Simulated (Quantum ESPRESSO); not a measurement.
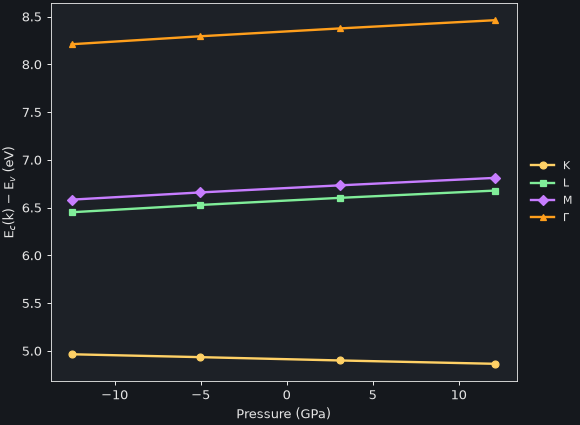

Lowest conduction level at each named k point, counted from the valence-band top at Γ.

System: wurtzite BN, space group P6_3mc (No. 186), 4 atoms in the cell. The cell is scaled at fixed shape and fractional positions. At 5.85 Å³/atom, a = 2.537 Å, c = 4.198 Å (hexagonal axes). Quantum ESPRESSO 7.5; LDA, GBRV 1.5 LDA, no spin polarisation, no spin-orbit coupling, 12×12×6 k mesh, 612 eV cutoff.

### How does each level move from −12.5 GPa to 12.1 GPa?

K falls by 0.11 eV, L rises by 0.23 eV, M rises by 0.23 eV and Γ rises by 0.25 eV.

### Which of these conduction levels is lowest, and does that change?

The lowest is the one at K, over the whole range, so among these points the gap stays indirect.

### What are the pressure coefficients?

Straight lines through the points have slopes of −4 at K, +9 at L, +9 at M and +10 at Γ (meV per GPa).

The values:
```csv
pressure,K (eV),L (eV),M (eV),Γ (eV),volume (Å³/atom)
−12.5 GPa,4.97,6.45,6.58,8.21,5.97
−5.1 GPa,4.94,6.53,6.66,8.29,5.85
3.1 GPa,4.90,6.60,6.73,8.38,5.73
12.1 GPa,4.87,6.68,6.81,8.46,5.61
```

LDA, GGA and most meta-GGA functionals understate gaps. The usual form of BN is layered hexagonal.

Time and hardware: 4 timed runs behind this (LDA single point; inputs of 4 atoms) needed 7.4 to 8.2 s of wall time each, on 2 MPI ranks of Arm Neoverse V1. Launch command: `OMP_NUM_THREADS=1 mpirun -n 2 pw.x -nk 2 -in pw.in > pw.out`. The hosts were shared with other jobs, which can slow a run.
